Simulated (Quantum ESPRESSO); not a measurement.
# Geometry relaxation of CoSi2 (part 2 of 3)

The same run, continued: CoSi2 (3 atoms in the cell); Kohn-Sham DFT of a periodic cell, PBEsol, GBRV 1.5 PBEsol, spin-polarised (Quantum ESPRESSO 7.5); cutoff 761.92 eV, 6×6×6 k-mesh, fermi-dirac of 0.05 eV, collinear spins. The structure derives from an entry of the Crystallography Open Database.

Geometry of the input (Å; fractional positions):
```
-0.0268  2.6780  2.6780
2.6780  -0.0268  2.6780
2.6512  2.6512  0.0000
Co 0.0000  0.0000  0.0000
Si 0.7500  0.7500  0.7500
Si 0.2500  0.2500  0.2500
```

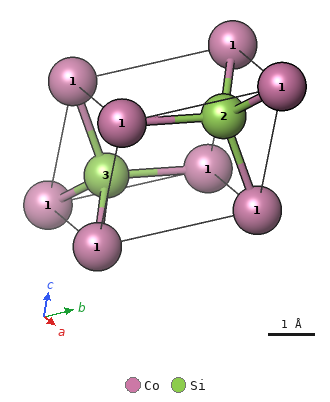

Figure 1. The input geometry (ball-and-stick view of the reduced cell, seen slightly off an axis; atoms are numbered from 1 in the order of the input). An atom can appear more than once, as a periodic image.

Output, continued
```
     iteration # 15     ecut=    56.00 Ry     beta= 0.30
     Davidson diagonalization with overlap
     ethr =  2.53E-09,  avg # of iterations =  2.3

     total energy              =    -317.51732395 Ry
     estimated scf accuracy    <       0.00000006 Ry

     total magnetization       =    -0.00 Bohr mag/cell
     absolute magnetization    =     0.00 Bohr mag/cell

     iteration # 16     ecut=    56.00 Ry     beta= 0.30
     Davidson diagonalization with overlap
     ethr =  2.22E-10,  avg # of iterations =  3.8

     total energy              =    -317.51732397 Ry
     estimated scf accuracy    <          3.7E-09 Ry

     total magnetization       =    -0.00 Bohr mag/cell
     absolute magnetization    =     0.00 Bohr mag/cell

     iteration # 17     ecut=    56.00 Ry     beta= 0.30
     Davidson diagonalization with overlap
     ethr =  1.47E-11,  avg # of iterations =  2.5

     total energy              =    -317.51732398 Ry
     estimated scf accuracy    <          1.9E-09 Ry

     total magnetization       =    -0.00 Bohr mag/cell
     absolute magnetization    =     0.00 Bohr mag/cell

     iteration # 18     ecut=    56.00 Ry     beta= 0.30
     Davidson diagonalization with overlap
     ethr =  7.47E-12,  avg # of iterations =  1.6

     total energy              =    -317.51732398 Ry
     estimated scf accuracy    <          1.4E-10 Ry

     total magnetization       =    -0.00 Bohr mag/cell
     absolute magnetization    =     0.00 Bohr mag/cell

     iteration # 19     ecut=    56.00 Ry     beta= 0.30
     Davidson diagonalization with overlap
     ethr =  5.67E-13,  avg # of iterations =  2.1

     total energy              =    -317.51732398 Ry
     estimated scf accuracy    <          5.5E-11 Ry

     total magnetization       =    -0.00 Bohr mag/cell
     absolute magnetization    =     0.00 Bohr mag/cell

     iteration # 20     ecut=    56.00 Ry     beta= 0.30
     Davidson diagonalization with overlap
     ethr =  2.20E-13,  avg # of iterations =  1.5

     Magnetic moment per site  (integrated on atomic sphere of radius R)
     atom   1 (R=0.251)  charge= 15.4510  magn=  0.0000
     atom   2 (R=0.251)  charge=  1.6974  magn= -0.0000
     atom   3 (R=0.251)  charge=  1.6974  magn= -0.0000

     End of self-consistent calculation

 ------ SPIN UP ------------

          k = 0.0000 0.0000 0.0000 (  1845 PWs)   bands (ev):

   -81.7833 -45.2491 -45.2481 -45.2434  -0.4456   8.5482   8.6036   8.6616
    10.7783  10.7827  13.4367  15.8872  16.0645  16.1190  16.1313  16.2336
    16.3091  18.2153  18.3313  18.4526  20.9351  20.9390

          k = 0.1190 0.1190-0.1179 (  1845 PWs)   bands (ev):

   -81.7832 -45.2494 -45.2482 -45.2439  -0.0199   7.6924   8.6932   8.7572
    10.6716  10.6773  12.9586  14.3474  14.5075  14.7657  16.9453  17.0008
    17.5935  18.1869  18.3323  19.0627  22.9282  22.9837

          k = 0.2381 0.2381-0.2357 (  1848 PWs)   bands (ev):

   -81.7832 -45.2500 -45.2484 -45.2449   1.2197   5.5833   8.9685   8.9916
    10.6842  10.7206  11.0924  13.0280  13.2201  15.1746  16.2146  16.3239
    16.9721  20.5351  20.7520  21.4510  26.2861  26.3694

          k =-0.3571-0.3571 0.3536 (  1840 PWs)   bands (ev):

   -81.7832 -45.2504 -45.2485 -45.2453   2.8723   3.5244   9.0623   9.0669
    10.4933  11.0594  11.0934  12.0676  12.2904  15.2102  16.0103  16.1179
    17.0037  22.8392  23.1204  23.9140  25.0251  25.1000

          k = 0.1167-0.1167 0.1179 (  1854 PWs)   bands (ev):

   -81.7832 -45.2494 -45.2485 -45.2435  -0.0297   7.5984   8.7339   8.7990
    10.6730  10.6870  12.7666  14.4042  14.6993  14.7714  17.0578  17.1189
    17.7611  18.1694  18.3167  18.9190  22.8541  22.9077

          k = 0.2357 0.0024-0.0000 (  1838 PWs)   bands (ev):

   -81.7832 -45.2493 -45.2485 -45.2439   0.1154   7.7895   8.6350   8.6390
    10.2130  10.9170  13.3919  13.4061  13.9430  14.0614  16.3364  17.3677
    18.9225  18.9240  19.6587  19.7053  21.0086  23.7078

          k = 0.3548 0.1214-0.1179 (  1842 PWs)   bands (ev):

   -81.7832 -45.2498 -45.2487 -45.2449   1.0875   6.4345   8.7713   8.7878
     9.6435  11.0355  11.3645  12.3834  12.9213  14.6088  16.8457  17.9136
    17.9694  18.8252  21.9277  22.3653  23.3813  26.1376

          k =-0.2404-0.4738 0.4714 (  1826 PWs)   bands (ev):

   -81.7832 -45.2503 -45.2489 -45.2454   2.7615   4.2893   8.4100   9.0555
     9.5587  10.8363  11.0215  11.8775  12.0438  14.7945  16.9776  17.7669
    18.6560  19.6494  23.3338  24.0694  25.3775  25.7932

          k =-0.1214-0.3548 0.3536 (  1837 PWs)   bands (ev):

   -81.7832 -45.2504 -45.2488 -45.2450   2.1312   4.9978   8.0538   9.3632
    10.1324  10.2722  11.1432  11.6886  12.8490  15.1062  16.5533  17.1410
    19.2723  20.4885  20.9533  22.9284  25.4121  26.1163

          k =-0.0024-0.2357 0.2357 (  1847 PWs)   bands (ev):

   -81.7832 -45.2500 -45.2486 -45.2441   0.6655   6.7626   8.3456   9.1537
    10.2382  10.8663  11.6584  12.4670  14.3434  15.7878  16.0171  16.4079
    18.3045  19.1242  19.5295  21.9925  22.4617  26.1739

          k = 0.2334-0.2334 0.2357 (  1851 PWs)   bands (ev):

   -81.7832 -45.2505 -45.2489 -45.2438   1.1848   5.4608   9.0211   9.0473
    10.6823  10.7273  11.0563  13.0632  13.2728  15.3562  16.3453  16.4397
    17.1135  20.4897  20.7866  21.3493  26.1443  26.2068

          k = 0.3524-0.1143 0.1179 (  1841 PWs)   bands (ev):

   -81.7832 -45.2500 -45.2491 -45.2441   1.0596   6.3578   8.7985   8.8282
     9.6696  11.0264  11.2599  12.3669  13.0193  14.6793  17.0325  18.0703
    18.1821  18.8713  21.8656  22.2232  23.2387  25.9369

          k = 0.4715 0.0047-0.0000 (  1827 PWs)   bands (ev):

   -81.7832 -45.2498 -45.2494 -45.2449   1.7419   6.6862   7.9688   8.8121
     8.8127  11.2040  11.3665  11.5411  11.5863  14.2348  15.6749  20.5845
    20.6059  20.6764  21.1631  24.0626  24.1036  26.0661

          k =-0.1238-0.5905 0.5893 (  1827 PWs)   bands (ev):

   -81.7831 -45.2501 -45.2495 -45.2454   3.1139   5.6020   6.6285   8.7865
     9.0369  10.7778  10.8528  11.4699  11.5271  14.5449  16.4527  19.1035
    20.5189  21.9695  23.8400  24.4972  25.0125  26.6857

          k =-0.0047-0.4715 0.4714 (  1827 PWs)   bands (ev):

   -81.7831 -45.2505 -45.2494 -45.2451   3.7117   4.5014   6.5120   9.0923
     9.4160  10.2496  11.0838  11.4588  12.0310  14.7893  17.8326  19.1164
    19.3334  21.6304  21.7383  22.3476  25.5754  28.1715

          k = 0.1143-0.3524 0.3536 (  1830 PWs)   bands (ev):

   -81.7832 -45.2508 -45.2490 -45.2443   2.1104   4.8828   8.1495   9.4232
    10.1486  10.2346  11.1252  11.7525  12.8220  15.1737  16.6890  17.2044
    19.5209  20.3524  20.8001  22.9488  25.4534  25.9865

          k =-0.3501 0.3501-0.3536 (  1840 PWs)   bands (ev):

   -81.7832 -45.2511 -45.2490 -45.2439   2.8761   3.3470   9.1277   9.1282
    10.5038  11.0364  11.0672  12.1246  12.3623  15.4556  16.1502  16.2394
    17.1063  22.7554  23.1949  23.6463  24.8187  25.3164

          k =-0.2310 0.4691-0.4714 (  1831 PWs)   bands (ev):

   -81.7832 -45.2508 -45.2492 -45.2443   2.7113   4.1927   8.4919   9.1076
     9.5993  10.7936  10.9700  11.8731  12.1313  14.8652  17.1308  17.9583
    18.9022  19.7533  23.1196  23.7641  25.1850  25.5854

          k =-0.1120 0.5882-0.5893 (  1831 PWs)   bands (ev):

   -81.7831 -45.2503 -45.2497 -45.2450   3.0779   5.5673   6.6846   8.7811
     9.0568  10.7237  10.8196  11.4850  11.6019  14.5583  16.5076  19.2123
    20.6510  22.1624  23.6217  24.2965  25.0233  26.6433

          k =-0.7072-0.0071 0.0000 (  1808 PWs)   bands (ev):

   -81.7831 -45.2501 -45.2499 -45.2453   3.6493   5.4625   6.2586   9.0260
     9.0271  10.6855  10.7328  10.7982  11.3600  14.3067  15.5682  21.2435
    22.2665  22.2823  23.5514  24.8680  24.8722  28.2999

          k =-0.0000-0.0000 0.2357 (  1846 PWs)   bands (ev):

   -81.7832 -45.2497 -45.2484 -45.2437   0.1153   7.7893   8.5674   8.7044
    10.2104  10.9203  13.3266  13.5316  13.8477  14.0871  16.3487  17.3834
    18.8360  18.9847  19.5568  19.8420  20.9969  23.6978

          k = 0.2381 0.2381-0.0000 (  1841 PWs)   bands (ev):

   -81.7832 -45.2496 -45.2483 -45.2449   0.6849   6.8087   8.3508   9.1212
    10.2114  10.8669  11.7795  12.4921  14.2495  15.6473  15.8679  16.3209
    18.2518  18.9633  19.5451  22.2651  22.4944  27.2069

          k =-0.3571-0.3571 0.5893 (  1828 PWs)   bands (ev):

   -81.7832 -45.2503 -45.2485 -45.2455   2.1592   4.9796   8.0975   9.3630
    10.1976  10.1986  11.1553  11.7297  12.7472  14.9903  16.5671  17.0397
    19.4318  20.3848  20.6752  23.2536  25.7067  26.2174

          k =-0.2381-0.2381 0.4714 (  1829 PWs)   bands (ev):

   -81.7832 -45.2507 -45.2487 -45.2451   2.7452   4.3179   8.4170   9.0217
     9.6228  10.7997  10.9819  11.8017  12.1144  14.6909  17.0295  17.7441
    18.8302  19.9671  23.1787  23.7399  25.3483  25.5239

          k =-0.1190-0.1190 0.3536 (  1842 PWs)   bands (ev):

   -81.7832 -45.2504 -45.2486 -45.2443   1.0776   6.4484   8.7174   8.7987
     9.6939  11.0311  11.3136  12.3007  12.9898  14.5545  17.0983  18.0243
    18.0737  18.7698  21.8185  22.2545  23.3876  26.0420

          k = 0.1167-0.1167 0.3536 (  1840 PWs)   bands (ev):

   -81.7832 -45.2505 -45.2488 -45.2439   1.0692   6.3395   8.8020   8.8648
     9.6186  11.0395  11.3090  12.4674  12.9308  14.7169  16.8085  18.0065
    18.0401  18.9273  22.1282  22.1769  23.2452  26.0178

          k =-0.2404-0.4738 0.7071 (  1838 PWs)   bands (ev):

   -81.7832 -45.2502 -45.2489 -45.2454   2.2904   5.6797   7.7383   8.4284
     9.5838  10.5950  11.2575  11.4008  12.3405  15.3067  16.3019  17.7645
    19.5237  21.1809  22.5803  22.9494  24.9619  26.3081

          k =-0.1214-0.3548 0.5893 (  1834 PWs)   bands (ev):

   -81.7831 -45.2507 -45.2491 -45.2452   3.8944   4.2343   7.3675   7.6538
     9.9652  10.5097  10.8797  11.4783  12.0313  15.5520  16.3003  19.5128
    19.9023  20.5711  21.3810  24.8395  25.8732  26.8639

          k =-0.0024-0.2357 0.4714 (  1828 PWs)   bands (ev):

   -81.7832 -45.2509 -45.2490 -45.2445   2.2552   5.6512   7.7534   8.4359
     9.5944  10.5568  11.2476  11.4147  12.4053  15.3249  16.4886  17.8367
    19.6558  21.1379  22.4039  23.1418  24.7496  26.0002

          k =-0.4667 0.4667-0.2357 (  1831 PWs)   bands (ev):

   -81.7832 -45.2511 -45.2492 -45.2440   2.7283   4.1622   8.4805   9.1415
     9.5374  10.8365  11.0021  11.9804  12.0332  14.9698  17.0955  17.9682
    18.7227  19.4499  23.4320  23.9241  25.4955  25.5701

          k =-0.2287 0.7048-0.4714 (  1836 PWs)   bands (ev):

   -81.7832 -45.2502 -45.2492 -45.2450   2.2553   5.6555   7.7509   8.4407
     9.5895  10.5581  11.2379  11.4217  12.4058  15.3489  16.4739  17.8189
    19.6396  21.1318  22.4132  23.1540  24.7492  25.9877

          k =-0.7048 0.2287 0.0000 (  1829 PWs)   bands (ev):

   -81.7831 -45.2505 -45.2497 -45.2451   4.0737   5.2422   5.9953   7.5013
     9.9509  10.6161  10.7353  11.2177  11.8581  15.1651  17.0364  17.9470
    21.1422  22.1885  23.5020  24.5153  25.5362  26.7582

          k =-0.5858 0.3477-0.1179 (  1827 PWs)   bands (ev):

   -81.7831 -45.2509 -45.2496 -45.2444   3.8990   4.0954   7.4687   7.6557
     9.9603  10.5100  10.9068  11.4764  12.0741  15.7787  16.4057  19.3713
    19.7588  20.6039  21.4259  25.1042  25.9705  26.7500

          k =-0.3501 0.3501-0.1179 (  1843 PWs)   bands (ev):

   -81.7832 -45.2506 -45.2495 -45.2439   2.0825   4.9017   8.1004   9.4262
    10.1148  10.2769  11.1134  11.7124  12.9272  15.2954  16.6921  17.3005
    19.3595  20.5412  20.9642  22.6189  25.1554  25.9187

          k =-0.1120 0.5882-0.3536 (  1836 PWs)   bands (ev):

   -81.7831 -45.2505 -45.2494 -45.2450   3.9315   4.0897   7.4355   7.6882
    10.0141  10.4563  10.8553  11.5207  12.0431  15.6286  16.3984  19.5331
    19.8061  20.6264  21.5656  24.7377  25.7329  26.7071

          k =-0.7072-0.0071 0.2357 (  1828 PWs)   bands (ev):

   -81.7831 -45.2501 -45.2498 -45.2454   4.0736   5.2457   5.9940   7.5015
     9.9449  10.6203  10.7307  11.2232  11.8571  15.1642  17.0394  17.9651
    21.1114  22.1819  23.4987  24.4497  25.5987  26.6537

          k =-0.4691 0.2310 0.0000 (  1835 PWs)   bands (ev):

   -81.7832 -45.2502 -45.2499 -45.2442   2.2203   5.6327   7.7513   8.4580
     9.6006  10.5209  11.2364  11.4273  12.4701  15.3959  16.6399  17.8764
    19.7885  21.1185  22.2001  23.3090  24.5593  25.7019

          k =-0.2334 0.2334 0.0000 (  1855 PWs)   bands (ev):

   -81.7832 -45.2496 -45.2493 -45.2436   0.6462   6.7230   8.3336   9.1883
    10.2696  10.8594  11.5462  12.4320  14.4574  15.9313  16.1789  16.4991
    18.3513  19.2541  19.4942  21.7471  22.4248  26.5493

          k =-0.5905-0.1238 0.3536 (  1824 PWs)   bands (ev):

   -81.7831 -45.2502 -45.2495 -45.2454   3.8665   4.2384   7.4129   7.6133
     9.9096  10.5602  10.9279  11.4395  12.0587  15.7146  16.3057  19.4284
    19.7513  20.5507  21.2102  25.2293  26.1191  26.9548

          k =-0.0000-0.0000 0.4714 (  1830 PWs)   bands (ev):

   -81.7832 -45.2510 -45.2489 -45.2442   1.7416   6.6794   7.9723   8.7019
     8.9200  11.2092  11.4037  11.5053  11.5842  14.2190  15.6976  20.5373
    20.6730  20.6919  21.1572  23.9048  24.2633  26.0488

          k =-0.2381-0.2381 0.7071 (  1834 PWs)   bands (ev):

   -81.7831 -45.2509 -45.2488 -45.2454   3.7710   4.5145   6.5333   9.0886
     9.3099  10.2569  11.0663  11.4831  11.9871  14.6550  17.7709  19.2369
    19.4193  21.4774  21.6990  22.3907  25.6062  28.3178

          k =-0.1190-0.1190 0.5893 (  1832 PWs)   bands (ev):

   -81.7831 -45.2513 -45.2490 -45.2447   3.0988   5.6297   6.6670   8.8225
     8.9205  10.7365  10.8324  11.4668  11.5881  14.4630  16.6347  19.1420
    20.5095  22.1205  23.7616  24.2979  25.0556  26.7537

          k =-0.5834 0.5834-0.1179 (  1821 PWs)   bands (ev):

   -81.7831 -45.2514 -45.2493 -45.2443   3.0933   5.5249   6.6513   8.7470
     9.1722  10.7760  10.8321  11.5025  11.5276  14.6212  16.3611  19.1974
    20.6566  22.0293  23.7207  24.4692  24.9877  26.6324

          k =-0.7025 0.4644 0.0000 (  1822 PWs)   bands (ev):

   -81.7831 -45.2513 -45.2493 -45.2447   4.0770   5.2292   6.0000   7.5039
     9.9501  10.6137  10.7388  11.2182  11.8581  15.1430  17.0701  17.9664
    21.1137  22.1870  23.5069  24.5327  25.5264  26.7361

          k =-0.4667 0.4667-0.0000 (  1828 PWs)   bands (ev):

   -81.7831 -45.2509 -45.2498 -45.2441   3.6543   4.4863   6.4849   9.0981
     9.5259  10.2383  11.1089  11.4253  12.0791  14.9249  17.9175  18.8835
    19.3971  21.7426  21.7762  22.2987  25.5433  28.0391

          k = 0.0000 0.0000-0.7071 (  1816 PWs)   bands (ev):

   -81.7831 -45.2517 -45.2492 -45.2444   3.6504   5.4500   6.2650   8.8661
     9.1906  10.7119  10.7476  10.7551  11.3612  14.2901  15.5925  21.2633
    22.2405  22.3207  23.5680  24.8371  24.8936  28.3002

 ------ SPIN DOWN ----------

          k = 0.0000 0.0000 0.0000 (  1845 PWs)   bands (ev):

   -81.7833 -45.2491 -45.2481 -45.2434  -0.4456   8.5482   8.6036   8.6616
    10.7783  10.7827  13.4367  15.8872  16.0645  16.1190  16.1313  16.2336
    16.3091  18.2153  18.3313  18.4526  20.9351  20.9390

          k = 0.1190 0.1190-0.1179 (  1845 PWs)   bands (ev):

   -81.7832 -45.2494 -45.2482 -45.2439  -0.0199   7.6924   8.6932   8.7572
    10.6716  10.6773  12.9586  14.3474  14.5075  14.7657  16.9453  17.0008
    17.5935  18.1869  18.3323  19.0627  22.9282  22.9837

          k = 0.2381 0.2381-0.2357 (  1848 PWs)   bands (ev):

   -81.7832 -45.2500 -45.2484 -45.2449   1.2197   5.5833   8.9685   8.9916
    10.6842  10.7206  11.0924  13.0280  13.2201  15.1746  16.2146  16.3239
    16.9721  20.5351  20.7520  21.4510  26.2861  26.3694

          k =-0.3571-0.3571 0.3536 (  1840 PWs)   bands (ev):

   -81.7832 -45.2504 -45.2485 -45.2453   2.8723   3.5244   9.0623   9.0669
    10.4933  11.0594  11.0934  12.0676  12.2904  15.2102  16.0103  16.1179
    17.0037  22.8392  23.1204  23.9140  25.0253  25.1000

          k = 0.1167-0.1167 0.1179 (  1854 PWs)   bands (ev):

   -81.7832 -45.2494 -45.2485 -45.2435  -0.0297   7.5984   8.7339   8.7990
    10.6730  10.6870  12.7666  14.4042  14.6993  14.7714  17.0578  17.1189
    17.7611  18.1694  18.3167  18.9190  22.8541  22.9077

          k = 0.2357 0.0024-0.0000 (  1838 PWs)   bands (ev):

   -81.7832 -45.2493 -45.2485 -45.2439   0.1154   7.7895   8.6350   8.6390
    10.2130  10.9170  13.3919  13.4061  13.9430  14.0614  16.3364  17.3677
    18.9225  18.9240  19.6587  19.7053  21.0086  23.7078

          k = 0.3548 0.1214-0.1179 (  1842 PWs)   bands (ev):

   -81.7832 -45.2498 -45.2487 -45.2449   1.0875   6.4345   8.7713   8.7878
     9.6435  11.0355  11.3645  12.3834  12.9212  14.6088  16.8457  17.9136
    17.9694  18.8252  21.9277  22.3653  23.3813  26.1376

          k =-0.2404-0.4738 0.4714 (  1826 PWs)   bands (ev):

   -81.7832 -45.2503 -45.2489 -45.2454   2.7615   4.2893   8.4100   9.0555
     9.5587  10.8363  11.0215  11.8775  12.0438  14.7945  16.9776  17.7669
    18.6560  19.6494  23.3338  24.0694  25.3775  25.7932

          k =-0.1214-0.3548 0.3536 (  1837 PWs)   bands (ev):

   -81.7832 -45.2504 -45.2488 -45.2450   2.1312   4.9978   8.0538   9.3632
    10.1324  10.2722  11.1432  11.6886  12.8490  15.1062  16.5533  17.1410
    19.2723  20.4885  20.9533  22.9284  25.4121  26.1163

          k =-0.0024-0.2357 0.2357 (  1847 PWs)   bands (ev):
```

Timing: the PBEsol relaxation behind this (3 atoms in its input) took 2.1 min on 2 MPI ranks of Intel Xeon 6975P-C (Granite Rapids). Command: `OMP_NUM_THREADS=1 mpirun -n 2 pw.x -nk 2 -in pw.in > pw.out`. The host was shared with other jobs, which can slow a run.
